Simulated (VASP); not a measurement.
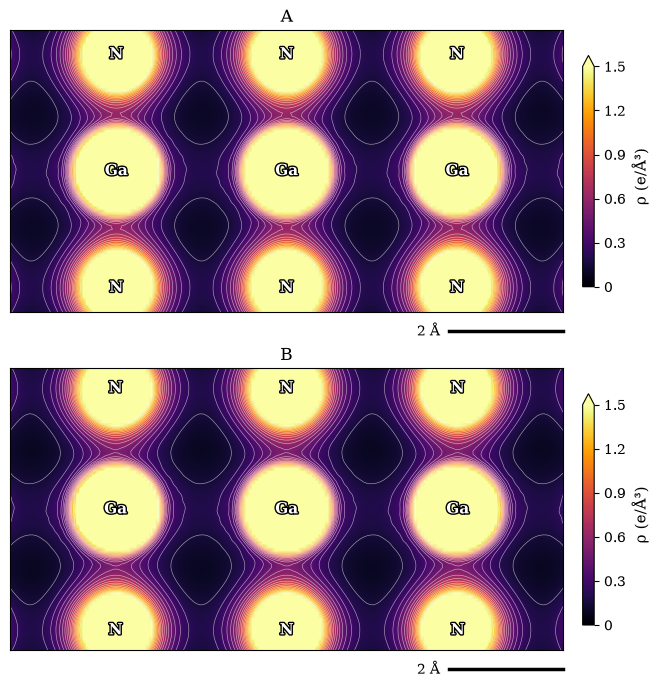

GaN. The valence electron density of two cells that differ in size and shape, on the (11̄0) plane of each (indices in the axes of the calculation cell), at one length scale and on one colour scale; one has 8.9 and the other 9.3 Å³ an atom.

The calculation used VASP 6.6.1, Kohn-Sham DFT of a periodic cell, PBEsol, VASP PAW PBE potentials, recommended.

The larger cell:

```
CELL_PARAMETERS angstrom
0.00000 2.10577 2.10577
2.10577 0.00000 2.10577
2.10577 2.10577 0.00000
ATOMIC_POSITIONS crystal
Ga 0.00000 0.00000 0.00000
N 0.50000 0.50000 0.50000
```

The smaller cell: a = 2.966 Å, b = 2.874 Å, c = 2.966 Å, α = 61.02°, β = 57.96°, γ = 61.02°.

> Which panel shows the smaller cell, and what does the compression change?

Panel A is the smaller cell, by 4 % in volume. From the larger cell to the smaller, the shortest Ga–N contact goes from 2.11 to 2.03 Å, and the density at its midpoint from 0.53 to 0.61 e/Å³; the pressure goes from 1.9 to 16 GPa.

Of two timed runs behind this (PBEsol single point; inputs of 2 atoms), the shorter took 31 s of wall time and the longer 39 s, on one MPI rank of Intel Xeon Platinum 8259CL (Skylake/Cascade Lake). Launch command: `mpirun -np 1 vasp_std > vasp.out`. The hosts were shared with other jobs, which can slow a run.
